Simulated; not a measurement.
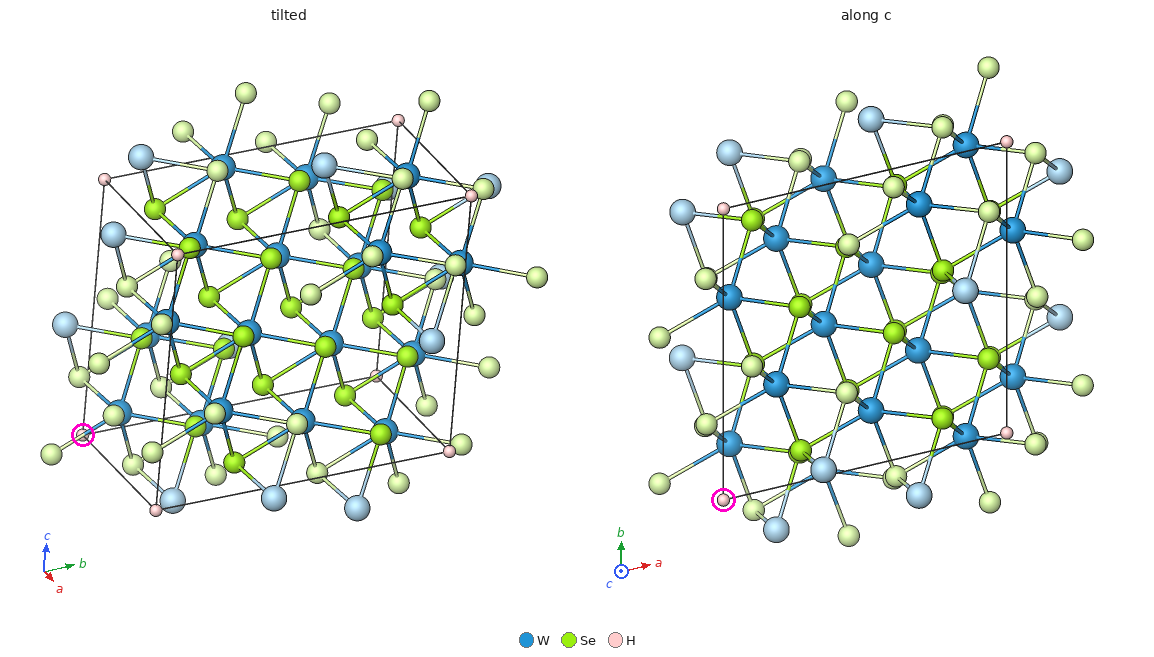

The image is a ball-and-stick drawing of a crystal, viewed slightly off an axis and along the c axis. The frame is the simulation cell; atoms at its boundary are shown with their periodic copies. Neighbours across the faces are drawn wherever a bond reaches them, in fainter colours.

Lattice: a = 9.60 Å, b = 9.60 Å, c = 9.60 Å, α = 72.58°, β = 72.58°, γ = 72.58°.

Connected in the drawing: Se–W up to 3.19 Å (cut-off distances).

The composition is HW₁₂Se₂₄.

**What does the coordination shell of W look like?**

Six Se in a trigonal prismatic arrangement at about 2.5 to 2.6 Å. Some metal-metal contacts may not be counted.

**Is the bonded network molecular, chain-like, layered or three-dimensional?**

The contacts within bonding distance build WSe2 layers parallel to (111); H atoms get no bond from the drawing's distance rule.

Origin of the cell: a structure listed in the Materials Project, repeated into a supercell with a point defect put in. The atoms were relaxed in a fixed cell with DFT PBE+D3(BJ), scalar-relativistic, plane waves, PAW.

Time and hardware: the PBE+D3(BJ) relaxation behind this (37 atoms in its input) took 3.1 min on 4 threads of AMD EPYC 9R45 (Zen 5), with a peak memory of 4.8 GiB. Command: `dft run input.yaml --threads 4 --pin off --max-ram 10240MiB --backend cpu --events-out ev --progress --plain --runs-dir out`. The host was shared with other jobs. The program was a development build.
